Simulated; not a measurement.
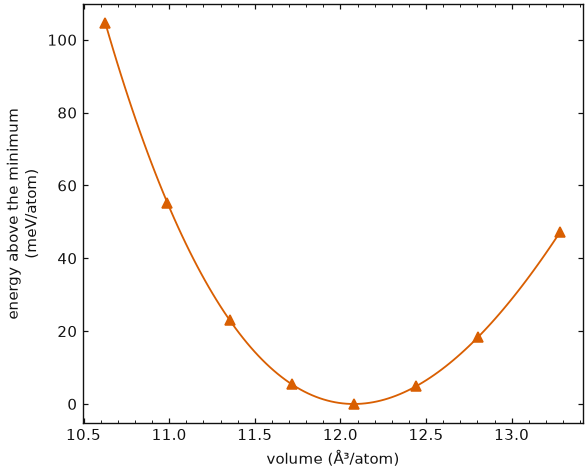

The plot gives the computed energy above the minimum against volume.

Method: third-order Birch-Murnaghan fit to density functional energies at scaled volumes of the given relaxed cell, shape and atoms relaxed at each volume (as far as symmetry leaves them free); energies count from the fitted minimum; plane waves with PAW datasets, Γ-centred k mesh. Level: r2SCAN, no spin polarisation.

### For which of these solids was it computed?
A. AlCu₃, Fm-3m (No. 225)
B. InSb, F-43m (No. 216)
C. Ru, P6_3/mmc (No. 194)

A, AlCu₃: energy above the minimum from 0.0 meV/atom to 104.5 meV/atom, V0 12.08 Å³/atom, B0 151 GPa. The others give: InSb, energy above the minimum from 0.0 meV/atom to 88.7 meV/atom, V0 35.22 Å³/atom, B0 43.5 GPa; Ru, energy above the minimum from 0.0 meV/atom to 261.4 meV/atom, V0 13.49 Å³/atom, B0 337 GPa.

For InSb, limits of the calculation: a crossing between the sampled k points may be missed; the gap is small or closes, and spin-orbit coupling could change it.

Time and hardware: 24 of the runs behind this (inputs of 2 to 4 atoms) took 12 to 66 s of wall time each (median 21 s), on one thread of various Arm Neoverse and Intel Xeon processors. The hosts were shared, so the times are rough. The program was a development build.
